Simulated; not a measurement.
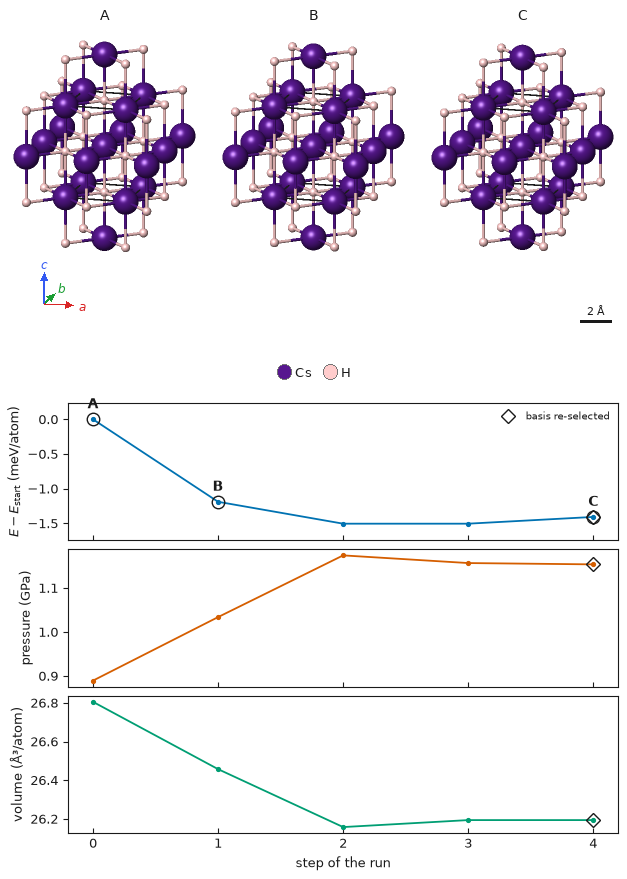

Frames of a relaxation of solid CsH (set up in I4/mmm), marked on the history of the run. A ball-and-stick model of the cell of the calculation, seen slightly off an axis.

Case: biaxial strain in the a-b plane of -4.0 %; c and atoms relaxed.

Theory: DFT LDA, scalar-relativistic, plane waves, PAW. (plane-wave cutoff 420 eV; k-point mesh 6 × 6 × 6; occupations gaussian; smearing width 0.02 eV; no spin polarisation; cell relaxed at fixed a, b, gamma; force threshold 0.008 eV/Å; at most 40 steps)

> What happens along the run?

No atom moves by more than 0.005 Å relative to the cell. The drawn cell changes as follows: a = b unchanged at 4.142 Å, c 6.249 → 6.106 Å (−2.3 %); the volume changes by −2.3 %. Among the contacts that change: Cs–H 3.124 → 3.053 Å. The space group stays I4/mmm (No. 139). Over 3 accepted moves (4 points after the start) the energy falls by 1.4 meV per atom. All forces vanish by symmetry, so only the cell relaxes. Pressure: 0.89 GPa at the start and 1.15 GPa at the end. At 1 point the geometry stayed and the basis and grid were re-selected for the new cell (energy shift of 0.1 meV per atom at most each time). Cost: 21 s on 1 thread of Arm Neoverse V2, with other jobs on the host, peak memory 0.35 GiB. Energy changes below include the shifts from bases selected anew. From step 0 to 1: volume −1.3 %, energy −1.2 meV per atom. From step 1 to 4: volume −1.0 %, energy −0.2 meV per atom.

```tsv
step	E − E(0), meV/atom	pressure, GPa	volume, Å³/atom	note
0	0.00	0.89	26.805	
1	-1.19	1.03	26.457	
2	-1.50	1.17	26.158	
3	-1.50	1.16	26.194	
4	-1.41	1.15	26.194	same geometry, new basis
```
